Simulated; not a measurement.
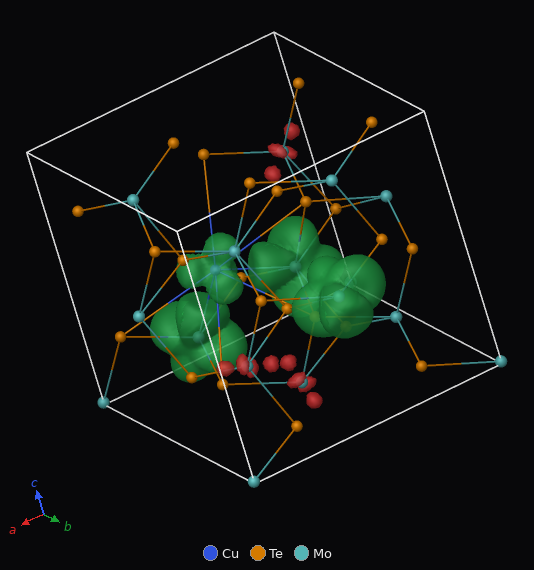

*CuTe23Mo12 (cell charge −1, with a compensating background) (cell with a defect). Isosurfaces of the spin density (up minus down) at +0.015 (green) and −0.015 e/Å³ (red), seen at an oblique angle. Sticks mark near contacts.*

Spin-polarised.

Theory: DFT PBE+D3(BJ), scalar-relativistic, plane waves, PAW.

The density is the valence pseudo-density of a PAW calculation; it isn't the true density close to the nuclei.

```cif
data_structure
_symmetry_space_group_name_H-M 'P 1'
_symmetry_Int_Tables_number 1
_cell_length_a 10.3440
_cell_length_b 10.3440
_cell_length_c 10.3440
_cell_angle_alpha 71.643
_cell_angle_beta 71.643
_cell_angle_gamma 71.643
_cell_volume 967.99
loop_
_atom_site_label
_atom_site_type_symbol
_atom_site_fract_x
_atom_site_fract_y
_atom_site_fract_z
_atom_site_occupancy
Cu1 Cu 0.56694 0.23378 0.40079 1
Te1 Te 0.24824 0.91506 0.08173 1
Te2 Te 0.41765 0.08468 0.74081 1
Te3 Te 0.90738 0.08444 0.25138 1
Te4 Te 0.41787 0.57402 0.25113 1
Te5 Te 0.07733 0.24490 0.91103 1
Te6 Te 0.74441 0.92066 0.57796 1
Te7 Te 0.57805 0.74421 0.91084 1
Te8 Te 0.25387 0.41130 0.57787 1
Te9 Te 0.07735 0.74410 0.41158 1
Te10 Te 0.74465 0.41120 0.08720 1
Te11 Te 0.91429 0.58106 0.74773 1
Te12 Te 0.75291 0.41968 0.58637 1
Te13 Te 0.42158 0.08832 0.25499 1
Te14 Te 0.58561 0.25302 0.91884 1
Te15 Te 0.08521 0.25219 0.41981 1
Te16 Te 0.58629 0.75195 0.41906 1
Te17 Te 0.25191 0.42016 0.08525 1
Te18 Te 0.92347 0.09022 0.75825 1
Te19 Te 0.75324 0.91869 0.08541 1
Te20 Te 0.42351 0.59155 0.75710 1
Te21 Te 0.25167 0.91872 0.58675 1
Te22 Te 0.92477 0.59037 0.25701 1
Te23 Te 0.08784 0.75469 0.92130 1
Mo1 Mo 0.00177 0.49432 0.50579 1
Mo2 Mo 0.66880 0.16510 0.16123 1
Mo3 Mo 0.82768 0.33906 0.83511 1
Mo4 Mo 0.32765 0.33544 0.33178 1
Mo5 Mo 0.82813 0.83966 0.33387 1
Mo6 Mo 0.50046 0.49492 0.00632 1
Mo7 Mo 0.17275 0.16718 0.66174 1
Mo8 Mo 0.99955 0.99665 0.00755 1
Mo9 Mo 0.67229 0.66856 0.66109 1
Mo10 Mo 0.49824 0.99440 0.50223 1
Mo11 Mo 0.17411 0.66639 0.16333 1
Mo12 Mo 0.32980 0.84094 0.83302 1
```

**Describe the spin distribution.**

The largest spin moments sit on Mo: +0.4 μB (×3) in one cell of 36 atoms, with smaller moments on other sites: Cu (up to +0.15 μB): parallel moments (a ferromagnetic arrangement) in this solution. The cell of the calculation (36 atoms) carries 2.0 μB of net spin moment.

Time and hardware: the PBE+D3(BJ) relaxation behind this (36 atoms in its input) took 3.4 min of wall time on 4 threads of Intel Xeon 6975P-C (Granite Rapids), with a peak memory of 6.3 GiB. Command: `dft run input.yaml --threads 4 --pin off --max-ram 10240MiB --backend cpu --events-out ev --progress --plain --runs-dir out`. The host was shared with other jobs. The program was a development build.
